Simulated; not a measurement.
System: AlGa₃N₄, space group P-43m (No. 215).

Input file:
```
crystal:
  lattice:
    - [4.3972590926, 0.0, 0.0]
    - [0.0, 4.3972590926, 0.0]
    - [0.0, 0.0, 4.3972590926]
  atoms:
    - { symbol: Al, position: [0.0, 0.0, 0.0] }
    - { symbol: Ga, position: [0.5, 0.5, 0.0] }
    - { symbol: Ga, position: [0.5, 0.0, 0.5] }
    - { symbol: Ga, position: [0.0, 0.5, 0.5] }
    - { symbol: "N", position: [0.7548594416, 0.7548594416, 0.2451405584] }
    - { symbol: "N", position: [0.7548594416, 0.2451405584, 0.7548594416] }
    - { symbol: "N", position: [0.2451405584, 0.7548594416, 0.7548594416] }
    - { symbol: "N", position: [0.2451405584, 0.2451405584, 0.2451405584] }
basis:
  ecutwfc: 420
kpoints:
  mp_grid: { grid: [6, 6, 6] }
hamiltonian:
  xc: lda
scf:
  occupations: { method: fixed }
output:
  eigenvalues: true
phonons:
  method: dfpt
  dielectric: true
  rigid_motions: translations
  eigenvectors: true
```

Run as:
```bash
dft run input.yaml --threads 2 --pin off --max-ram 6144MiB --backend cpu --events-out ev --progress --plain --runs-dir out
```

How it was computed, with an electronic-structure code: infrared-active and silent optical phonons at the zone centre of an insulator with atoms at rest in the given cell, intensity summed over the level, zero macroscopic field, imaginary frequencies are negative; PAW. Level: LDA, no spin polarisation.

wave cutoff 420 eV; k mesh 6×6×6; occupations fixed; volume relative to the relaxed cell 0.98.

What does the calculation give for the infrared spectrum of the zone-centre phonons?

The strongest infrared line is at 591.8 cm⁻¹, followed by 688.5 (25 % of it).

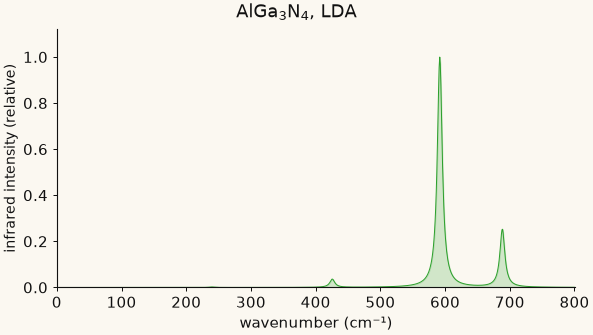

Lines are broadened by Lorentzians of 9.2 cm⁻¹ full width; the spectrum is scaled to its strongest line. These are zero-field (TO) frequencies; inactive modes don't show.

Limits of the calculation: response not fully shown to be converged on the k mesh.

Run time: the LDA phonon run behind this took 2.7 min on 2 threads of Arm Neoverse V2, with a peak memory of 1.7 GiB. The host was shared, and the program was a development build.
